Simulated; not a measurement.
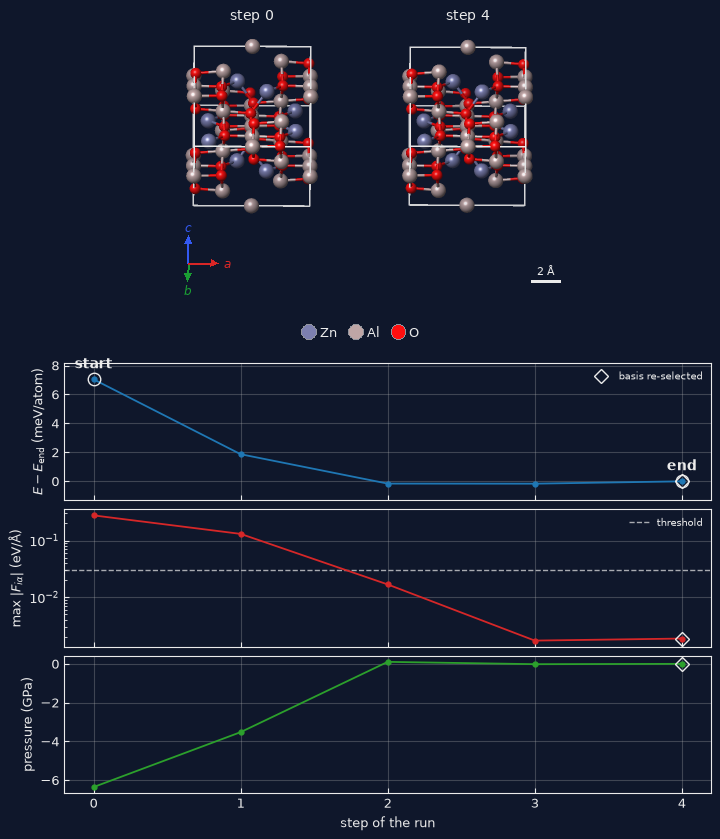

First and last geometry of a relaxation of a crystal of Al2ZnO4 (set up in Fd-3m), with the history of the run. The picture is a ball-and-stick view of the conventional cell (4 times the calculation's cell), seen from a free direction. Lengths and directions refer to the drawn axes.

The start goes back to a measured structure.

All numbers below come from an electronic-structure code, DFT, PAW plane waves, r2SCAN. Set-up: plane-wave cutoff 500 eV; k-point mesh 6 × 6 × 6; occupations fermi dirac; smearing width 0.1 eV; no spin polarisation; cell and atoms relaxed; force threshold 0.03 eV/Å; at most 80 steps.

Question: Did the run converge, and what did it change?

Answer: It converged. Over 3 accepted moves (4 points after the start) the energy falls by 7.0 meV per atom. Largest force component: 0.28 eV/Å at the start, 0.0019 eV/Å at the end. The pressure goes from −6.35 to 0.00 GPa. The SCF was repeated once at an unchanged geometry on a basis and grid sized afresh for the cell, which shifted the energy by 0.2 meV per atom at most. The largest moves relative to the cell, 0.010 Å, are those of O atoms. Zn and Al stay in place. The drawn cell changes as follows: a = b = c 8.157 → 8.079 Å (−1.0 %); the volume changes by −2.8 %. Some distances before and after: Al–O 1.936 → 1.912 Å, O–Zn 1.955 → 1.947 Å. The space group stays Fd-3m (No. 227).

Cost: the run behind this (14 atoms in its input) took 89 s of wall time on 2 threads of Arm Neoverse V2, with a peak memory of 0.9 GiB. The command was `dft run input.yaml --threads 2 --pin off --max-ram 3584MiB --backend cpu --events-out ev --progress --plain --runs-dir out`. The host was shared with other jobs. The program was a development build.
